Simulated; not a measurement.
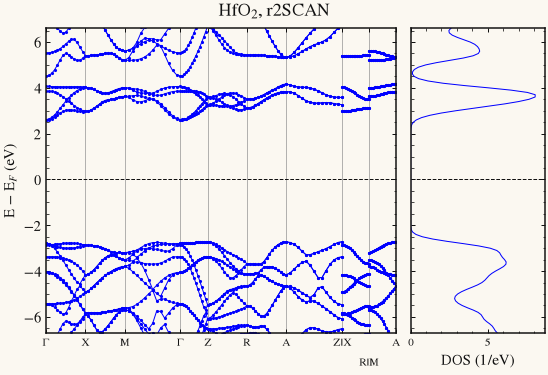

Band structure and density of states. Energies are counted from the Fermi level. The DOS curve is built from the levels of the k mesh with Gaussians 0.55 eV wide, which also blur the band edges; ripples of that width can come from the mesh.

Q: What lattice type does the k path imply?

A: A primitive tetragonal lattice: the path Γ–X–M–Γ–Z–R–A–Z|X–R|M–A runs through the special points of its Brillouin zone.

The material is HfO2, space group P4_2/nmc (No. 137), 6 atoms in the cell; a = 3.558 Å, c = 5.172 Å (tetragonal axes).

Method: r2SCAN, built-in PAW, no spin polarisation, no spin-orbit coupling, 8×8×5 k mesh, 500 eV cutoff, Fermi-Dirac smearing of 0.05 eV.

Q: What does the band structure say about the gap?

A: An insulator. The gap along this path is 5.31 eV and indirect, from the valence-band top at Z to the conduction-band bottom at Γ; the smallest direct gap is 5.39 eV, at Γ. At A the top valence band lies only 0.01 eV lower.

Q: Where is the tallest peak of the filled states in the window?

A: Within the window shown, the tallest peak of the filled states lies 0.9 eV under the valence-band top, at about 6.2 states per eV and cell.

Q: How many bands meet at the valence-band top?

A: Two bands meet at the valence-band top at Z: it is doubly degenerate (spin aside).

Q: What are the direct gaps at R, M and A?

A: The direct gaps are 6.80 eV at R, 6.82 eV at M and 6.56 eV at A.

Spin-orbit coupling is left out, which matters for Hf. The PAW data sets were made with another functional. LDA, GGA and most meta-GGA functionals understate gaps. The cell is at 4 GPa in this functional. The usual form of HfO2 is monoclinic.

A run of the r2SCAN band structure behind this (6 atoms in its input) took 44 s (wall time) on 2 threads of Intel Xeon at 2.5 GHz (Skylake/Cascade Lake). Command: `dft run input.yaml --threads 2 --pin off --max-ram 5632MiB --backend cpu --events-out ev --progress --plain --runs-dir out`. The host was shared with other jobs. The program was a development build.
